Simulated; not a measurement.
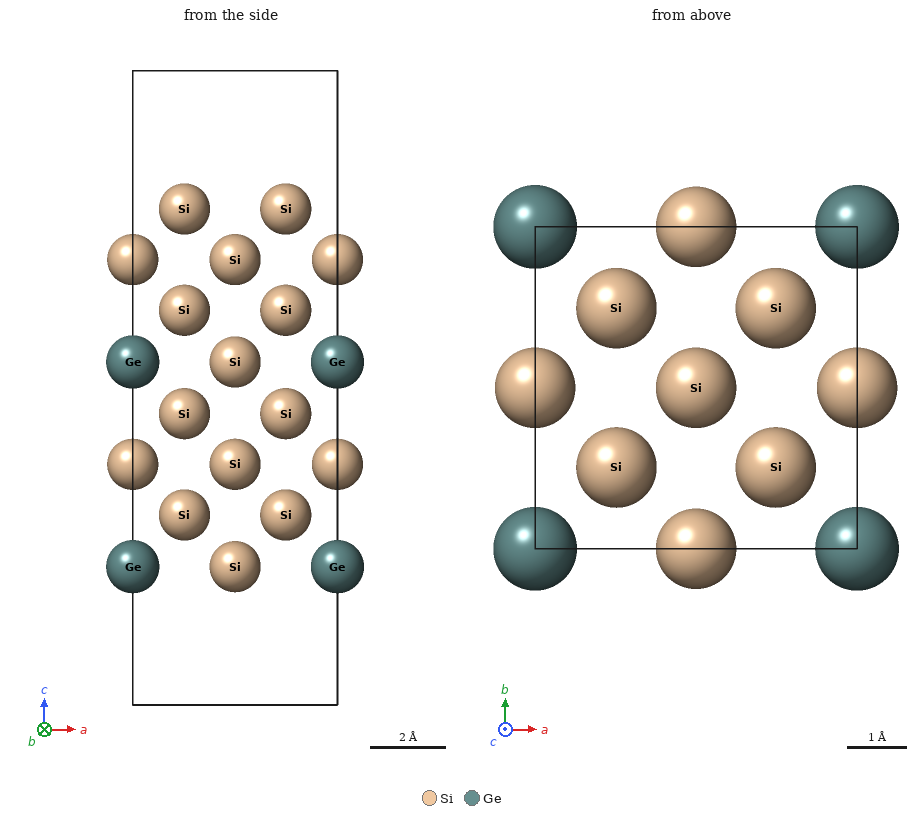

A spheres-only picture of a periodic slab, seen from the side and from above. The surface normal points up in side views; the box is the simulation cell.

The cell holds 14 Si, 2 Ge.

Which elements lie outermost on each side?

The top face ends in Si, the bottom face in Ge and Si. The faces differ, so the slab can carry a dipole.

What is its extent along the surface normal?

About 10 Å from the lowest to the highest atom, with about 7 Å of vacuum to the next image.

What is the stacking of atomic planes, top to bottom?

Eight planes: Si / Si / Si / SiGe / Si / Si / Si / SiGe.

Its origin is a structure listed in the Materials Project. The crystal was then opened or pressed together across a cut. The program was used for an electronic-structure calculation on it.

Cost: the PBEsol single point behind this (16 atoms in its input) took 34 s of wall time on 2 threads of Intel Xeon Platinum 8175M (Skylake/Cascade Lake), with a peak memory of 1 GiB. The host was shared with other jobs. The program was a development build.
